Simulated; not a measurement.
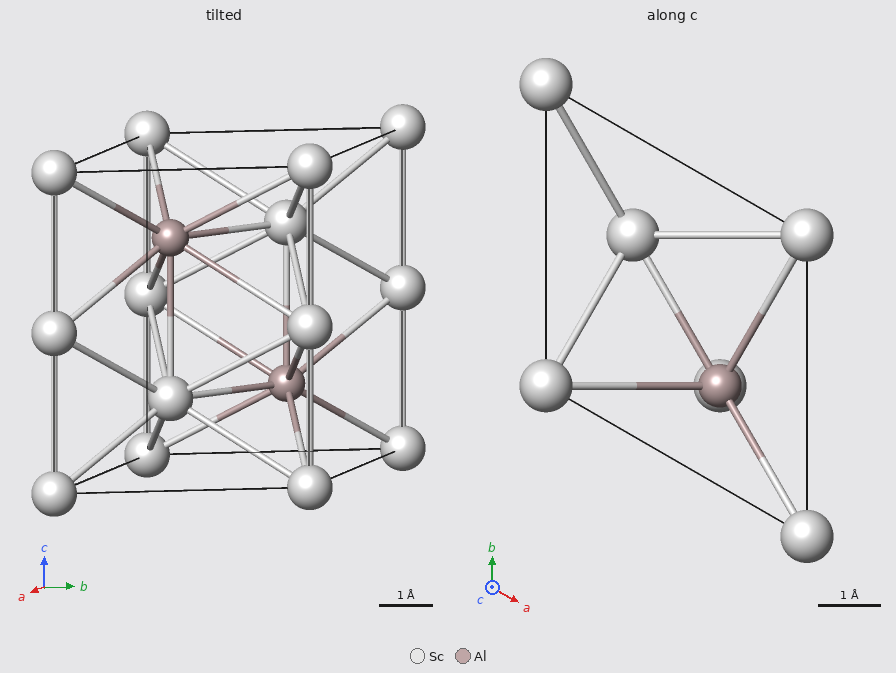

The figure gives a ball-and-stick picture of the atoms, viewed slightly off an axis and along the c axis. Atoms at the boundary of the conventional unit cell (the box) are drawn once for each face, edge or corner they touch.

Sc$_{2}$Al, Ni₂In type, space group P6_3/mmc (No. 194), a = 4.899 Å, b = 4.899 Å, c = 6.160 Å, α = 90.00°, β = 90.00°, γ = 120.00°. Origin of the cell: a structure listed in the Materials Project. Earlier steps of the study may have refined or changed the cell and positions. The program was used for an electronic-structure calculation on it.

This one geometry was computed with an electronic-structure code (DFT, plane waves, PAW) at three levels of theory: PBEsol, r2SCAN and PBE.

Question: Which level gives the highest pressure at this volume, and what does that say about its equilibrium volume?

Answer: Highest: r2SCAN (-0.3 GPa) and PBE (0.0 GPa), which points to the largest equilibrium volume. Lowest, with the smallest volume: PBEsol (-2.2 GPa). Levels within 0.5 GPa of each other can't be told apart.

Question: How does the band gap change with the level of theory?

Answer: All levels give a metal.

Question: Collect the results in a table.

Answer:
| level | cutoff (eV) | k-mesh of the run's cell | gap (eV) | pressure (GPa) |
| --- | --- | --- | --- | --- |
| PBEsol | 420 | 12×12×6 | metal | -2.2 |
| r2SCAN | 500 | 12×12×6 | metal | -0.3 |
| PBE | 420 | 12×12×6 | metal | 0.0 |

Gaps are taken on the k-mesh, the band path or extra points of each run.

Wall time of the runs with 6 atoms in the input: PBE single point, 70 s; PBEsol single point, 71 s; r2SCAN single point, 92 s. They ran on one thread of Intel Xeon 6975P-C (Granite Rapids). Launch command: `dft run input.yaml --threads 1 --pin off --max-ram 2560MiB --backend cpu --events-out ev --progress --plain --runs-dir out`. The times give a sense of scale, and aren't a controlled comparison. The hosts were shared with other jobs. The program was a development build.
